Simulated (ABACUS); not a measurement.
## P: 7 runs along one coordinate

System: P (Cmce, 4 atoms in the cell).
Method: Kohn-Sham DFT of a periodic cell, PBE, PseudoDojo NC SR 0.4.1 PBE standard, no spin polarisation (ABACUS 3.10.1).

The 7 runs differ only in the geometry, by an even scaling of the cell at fixed fractional positions. The structure derives from a Materials Project entry.

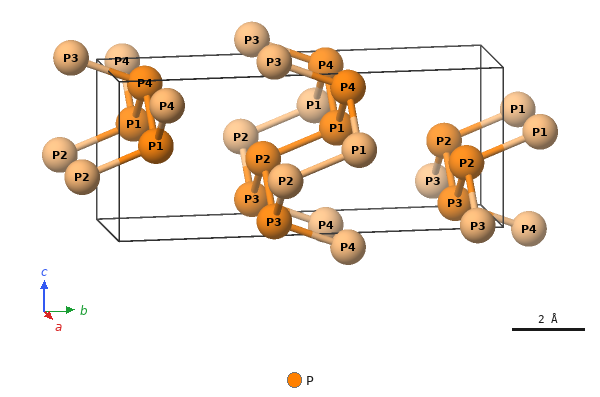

Figure 1. The structure of run 4 (ball-and-stick view of the cell 2 times as large as that of the calculation, set on its symmetry axes, seen slightly off an axis; neighbours outside the cell are drawn fainter; atoms are numbered from 1 in the order of the input).

**Input file of run 4**
```
INPUT_PARAMETERS
suffix              P
calculation         scf
basis_type          pw
pseudo_dir          ./
symmetry            1
dft_functional      pbe
ecutwfc             44
pseudo_rcut         10
nspin               1
nbands              14
ks_solver           dav
smearing_method     fd
smearing_sigma      0.00367493
scf_thr             1e-08
scf_nmax            100
mixing_type         broyden
mixing_beta         0.7
cal_force           1
cal_stress          1
kpar                4
```

**File STRU of run 4**
```
ATOMIC_SPECIES
P 30.9738 P.upf

LATTICE_CONSTANT
1.8897261246

LATTICE_VECTORS
1.6477431241 -5.4650377251 0.0000000000
1.6477431241 5.4650377251 0.0000000000
0.0000000000 0.0000000000 4.5436355900

ATOMIC_POSITIONS
Direct

P
0.0
4
0.9041431300 0.0958568700 0.5888151700 1 1 1
0.0958568700 0.9041431300 0.4111848300 1 1 1
0.5958568700 0.4041431300 0.0888151700 1 1 1
0.4041431300 0.5958568700 0.9111848300 1 1 1
```

**File KPT of run 4**
```
K_POINTS
0
Gamma
8 8 6 0 0 0
```

Command:
```bash
OMP_NUM_THREADS=1 mpirun -np 4 abacus > log
```

Run 2 differs from it as follows:
```diff
-1.6477431241 -5.4650377251 0.0000000000
-1.6477431241 5.4650377251 0.0000000000
-0.0000000000 0.0000000000 4.5436355900
+1.6254735952 -5.3911768097 0.0000000000
+1.6254735952 5.3911768097 0.0000000000
+0.0000000000 0.0000000000 4.4822275814
```

**Results, with one run withheld**

```csv
run,volume per atom (Å³),"free energy per atom, from the lowest run given (meV)",pressure (GPa),gap on the mesh (eV)
1,19.230,39.10,7.55,0.00
2,19.639,?,?,?
3,20.049,10.69,3.71,0.06
4,20.458,3.36,2.07,0.09
5,20.867,0.00,0.59,0.13
6,21.276,0.22,−0.75,0.17
7,21.685,3.68,−1.95,0.21
```

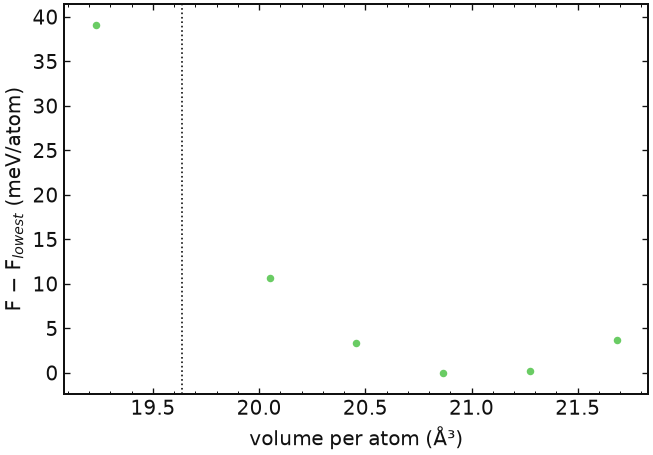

Figure 2. Free energy per atom of the runs given; the dotted line marks run 2.

Estimate the energy of run 2 from the others.

A cubic polynomial in V^(−2/3) (the Birch–Murnaghan form), fitted to the 6 runs given, misses them by under 0.01 meV per atom. With x = V^(−2/3) − 0.13321 Å⁻², it reads F = 2.0805 + 2392 x + 5.9634e+05 x² + 6.1602e+05 x³ (meV per atom). At run 2 it gives 22.46 meV per atom, and the run itself gives 22.45. The slope of the fit gives a pressure −dF/dV of 5.53 GPa there, and the run prints 5.53 GPa. The fit has its minimum at 21.043 Å³ per atom, where V d²F/dV² gives 69 GPa. Cell shape and fractional positions are held, so this is the stiffness under even scaling; the relaxed bulk modulus wasn't computed. The gap on the mesh goes, without turning, from 0.00 eV in run 1 to 0.21 eV in run 7; run 2 has 0.04 eV. These are gaps of this functional on this mesh, which can miss the band edges; they aren't the measured gap.

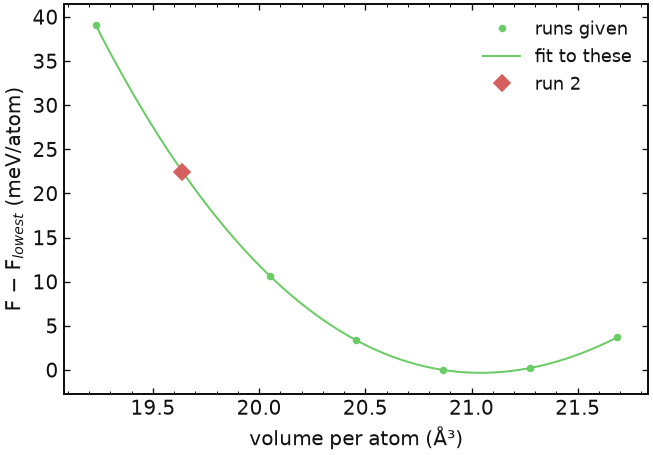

Figure 3. The fit and the withheld run.

**Some lines of the output (run 2)**
```
[...]
                          Volume (Bohr^3) = 530.132
                             Volume (A^3) = 78.5574
 E_Fermi        0.5234416803         7.1217894224
 E_Fermi        0.5370087188         7.3063784511
 E_Fermi        0.5419329978         7.3733767041
 E_Fermi        0.5419542752         7.3736661986
 E_Fermi        0.5419694497         7.3738726576
 E_KS(sigma->0) -55.3900582031       -753.6204041140
 E_Fermi        0.5419660094         7.3738258499
 final etot is -753.62069431 eV
 EFERMI = 7.3738258499 eV
 TOTAL-PRESSURE: 55.265088 KBAR
 !FINAL_ETOT_IS -753.6206943109222038 eV
```

Cost: 7 timed runs behind this (PBE equation of state; inputs of 4 atoms) needed 10 to 12 s of wall time each (median 12 s), on 4 MPI ranks of AMD EPYC 9R14 (Zen 4). The hosts were shared, so the times are rough.
